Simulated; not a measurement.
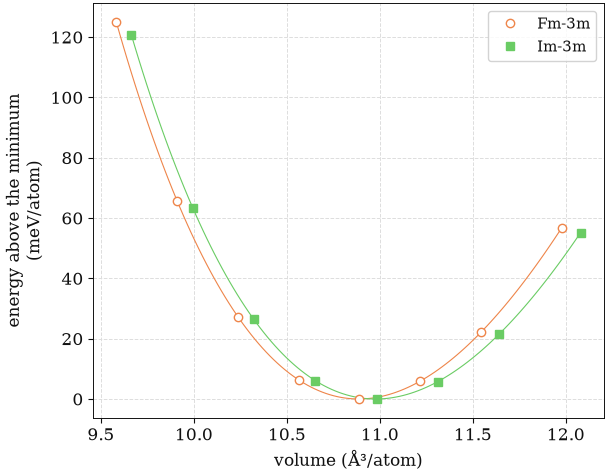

The picture above shows the energy above the minimum against volume, with one curve for each structure, for Ni. Each energy curve has its own zero, so the curves don't rank the structures.

Computed with an electronic-structure code: third-order Birch-Murnaghan fit to density functional energies at scaled volumes of the given relaxed cell, shape and atoms relaxed at each volume (as far as symmetry leaves them free); energies count from the fitted minimum; plane waves with PAW datasets, Γ-centred k mesh. Level: PBE, collinear spin.

- wave cutoff: 420 eV
- occupations: Gaussian
- smearing width: 0.1 eV

Settings that differ: Fm-3m: k mesh 20×20×20; Im-3m: k mesh 22×22×22.

### Order the curves by fitted equilibrium volume, smallest first.

Fm-3m 10.89, Im-3m 10.98 Å³/atom.

### Order the curves by fitted bulk modulus, smallest first.

Im-3m 192, Fm-3m 200 GPa.

The computed values:

Fm-3m:
| volume (Å³/atom) | energy above the minimum (meV/atom) |
| --- | --- |
| 9.583 | 125.0 |
| 9.909 | 65.8 |
| 10.236 | 27.3 |
| 10.563 | 6.4 |
| 10.889 | 0.0 |
| 11.216 | 5.9 |
| 11.543 | 22.1 |
| 11.978 | 56.8 |

Im-3m:
| volume (Å³/atom) | energy above the minimum (meV/atom) |
| --- | --- |
| 9.664 | 120.7 |
| 9.993 | 63.5 |
| 10.323 | 26.4 |
| 10.652 | 6.1 |
| 10.982 | 0.0 |
| 11.311 | 5.8 |
| 11.641 | 21.5 |
| 12.080 | 55.2 |

Wall-clock times, where recorded: PBE single point (14 runs), 9.2 to 15 s each; PBE cell relaxation (2 runs), 41 to 47 s each. They ran on one thread of Arm Neoverse N1 or Arm Neoverse V2. Launch command: `dft run input.yaml --threads 1 --pin off --max-ram 2560MiB --backend cpu --events-out ev --progress --plain --runs-dir out`. This isn't a like-for-like benchmark. The hosts were shared, and the program was a development build.
